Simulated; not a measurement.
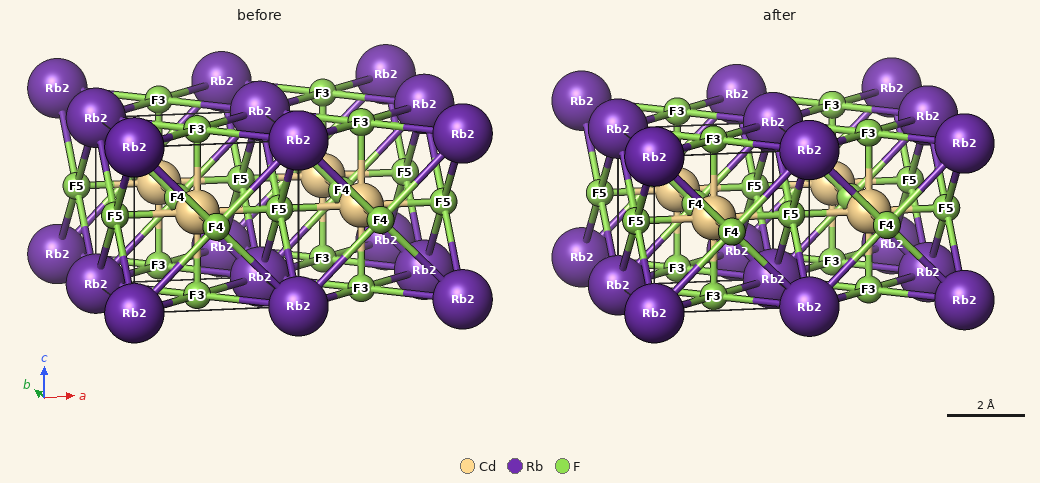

The structure of a crystal of RbCdF3 (set up in Pm-3m) before (left) and after (right) a relaxation, at one scale.

The picture is a ball-and-stick view of the cell of the calculation, repeated 2 × 2 × 1 with one cell outlined, seen slightly off an axis.

The run lets cell and atoms move.

Level of theory: Kohn-Sham DFT of a periodic cell, PBE, built-in PAW.

The input:
```yaml
crystal:
  lattice:
    - [4.42498073, 0.0, 0.0]
    - [0.0, 4.42498073, 0.0]
    - [0.0, 0.0, 4.42498073]
  atoms:
    - { symbol: Cd, position: [0.5, 0.5, 0.5] }
    - { symbol: Rb, position: [0.0, 0.0, 0.0] }
    - { symbol: F, position: [0.5, 0.5, 0.0] }
    - { symbol: F, position: [0.5, 0.0, 0.5] }
    - { symbol: F, position: [0.0, 0.5, 0.5] }
hamiltonian:
  xc: pbe
  pseudopotentials: { kind: paw }
kpoints:
  mp_grid: { grid: [5, 5, 5] }
scf:
  occupations: { method: fermi_dirac, width: 0.05 }
output:
  forces: true
  stress: true
  eigenvalues: true
relax:
  f_tol: 0.01
  max_steps: 40
  cell: { stress_tol: 0.05, p_target: 20.0 }
```

Command:
```bash
dft run input.yaml --threads 2 --pin off --max-ram 5632MiB --backend cpu --events-out ev --progress --plain --runs-dir out
```

**Describe what moved and what it gained.**

The atoms keep their places relative to the cell (all moves are under 0.005 Å). The volume changes by −15.7 %, with a = b = c 4.425 → 4.179 Å (−5.5 %). Among the contacts that change: F–Rb 3.129 → 2.955 Å, Cd–F 2.212 → 2.090 Å. The space group stays Pm-3m (No. 221). Over 4 accepted moves (6 points after the start) the energy rises by 172 meV per atom. With the target pressure of 20 GPa, the enthalpy E + pV changes by −168 meV per atom. All forces vanish by symmetry, so only the cell relaxes. Pressure: 2.80 GPa at the start and 20.00 GPa at the end. The SCF was repeated twice at an unchanged geometry on a basis and grid sized afresh for the cell, which shifted the energy by 2.8 meV per atom at most.

The PBE cell relaxation behind this (5 atoms in its input) needed 6.6 s of wall time on 2 threads of Arm Neoverse V2, with a peak memory of 0.34 GiB. The host was shared with other jobs. The program was a development build.
